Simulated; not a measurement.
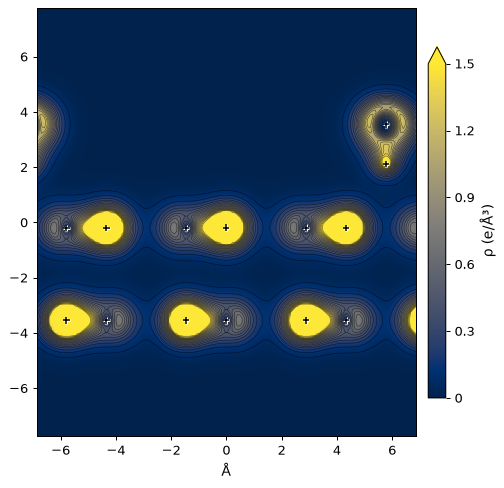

The valence electron density on a plane through atoms (crosses mark nuclei in the plane).

These are results of DFT PBE+D3(BJ), scalar-relativistic, plane waves, PAW, not measurements.

Candidates:
A. B18HBrN18 (slab), a = 7.52 Å, b = 7.52 Å, c = 22.84 Å, α = 90.00°, β = 90.00°, γ = 120.00°. 
B. BN (slab), a = 7.52 Å, b = 7.52 Å, c = 21.31 Å, α = 90.00°, β = 90.00°, γ = 120.00°. Not relaxed (largest force component 0.4 eV/Å).

**Which system is this?**

Candidate A: B18HBrN18 on the (110) plane of the calculation cell, a cut from vacuum to vacuum, which holds B, N, Br and H. Br–H (1.43 Å): the density is about 1.3 e/Å³ at the midpoint. B–N (1.45 Å): ρ is about 1.8 e/Å³ halfway.

Wall-clock times: PBE+D3(BJ) single point (36 atoms), 49 s; PBE+D3(BJ) relaxation (38 atoms), 2.1 min. They ran on 4 threads of Arm Neoverse N1. This isn't a like-for-like benchmark. The hosts were shared with other jobs. The program was a development build.
